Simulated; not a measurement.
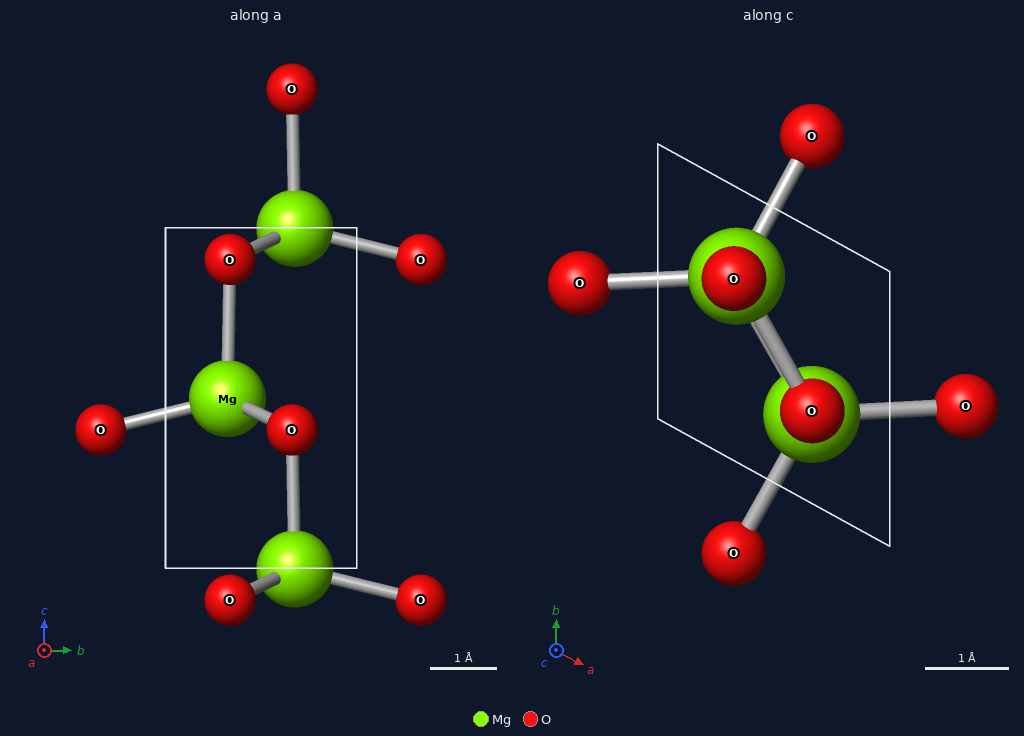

This ball-and-stick model is shown along the a axis and along the c axis. Thin lines show the simulation cell, with boundary atoms drawn in all their periodic places. Some atoms of the next cells are drawn as well.

This input was run:
```yaml
crystal:
  lattice:
    - [3.2055432907, 0.0, 0.1151771429]
    - [-1.6027716454, 2.9097454447, -0.0575885714]
    - [0.1735039397, 0.0, 5.1942555104]
  atoms:
    - { symbol: Mg, position: [0.3404437583, 0.6763350241, -0.0017788986] }
    - { symbol: Mg, position: [0.6641087442, 0.3236649759, 0.4982211014] }
    - { symbol: O, position: [0.328925122, 0.6624027565, 0.4063788986] }
    - { symbol: O, position: [0.6665223755, 0.3375972435, 0.9063788986] }
basis:
  ecutwfc: 420
kpoints:
  mp_grid: { grid: [9, 9, 6] }
hamiltonian:
  xc: pbe
scf:
  occupations: { method: gaussian, width: 0.02 }
output:
  forces: true
  stress: true
  eigenvalues: true
```
Run as:
```sh
dft run input.yaml --threads 1 --pin off --max-ram 1331MiB --backend cpu --events-out ev --progress --plain --runs-dir out
```

Results below were computed with DFT PBE, scalar-relativistic, plane waves, PAW; the settings were a cutoff energy of 420 eV, k-point mesh 9×9×6, Gaussian smearing of 0.02 eV, no spin polarisation.

Predict the gap.

An insulator at this level, with a gap of 3.28 eV on the k-mesh (the true edges may lie between mesh points, so the gap can be somewhat smaller).

How far is the cell from zero pressure?

The computed pressure is 1.8 GPa (compressed: it would expand). The stress isn't hydrostatic: its largest component is 9.0 GPa in size.

The initial geometry was a structure listed in the Materials Project. The cell was then strained or its atoms displaced on purpose. An electronic-structure calculation with the program was run on it.

The PBE single point behind this (4 atoms in its input) took 11 s of wall time on one thread (processor not recorded). The program was a development build.
